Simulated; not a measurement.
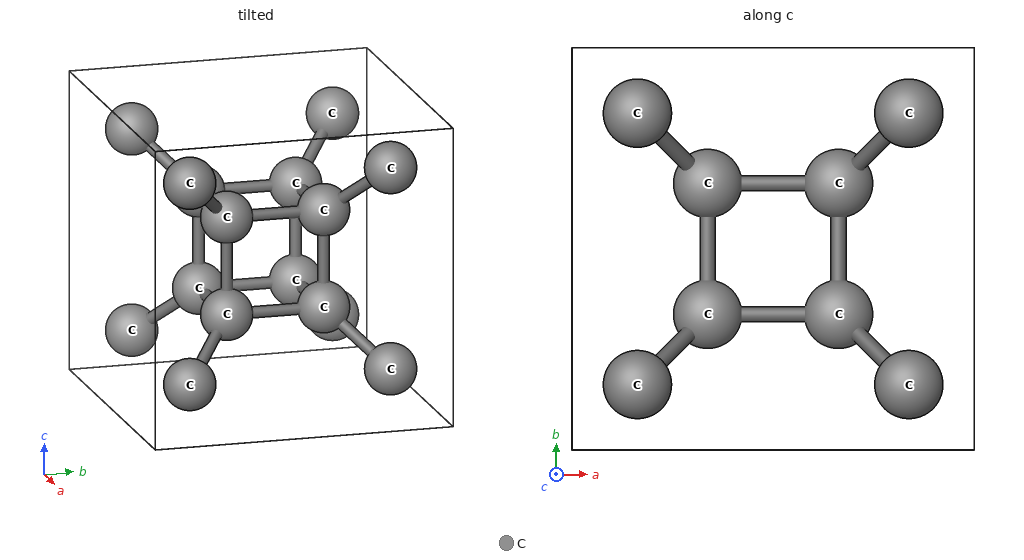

Crystal structure, ball-and-stick style, seen slightly off an axis and along the c axis. The parallelepiped is the conventional unit cell.

- The element is carbon.
- It belongs to space group Im-3m (No. 229) and has a body-centred cubic lattice.
- The cell holds 16 atoms.
- Each C atom is coordinated by four C.
- The bonds build a three-dimensional framework.

Its origin is a structure listed in the Materials Project. It was relaxed with the program, DFT LDA, scalar-relativistic, plane waves, PAW.

The LDA cell relaxation behind this (8 atoms in its input) took 36 s of wall time on 2 threads of Arm Neoverse V2, with a peak memory of 0.43 GiB. The host was shared, so the time is rough. The program was a development build.
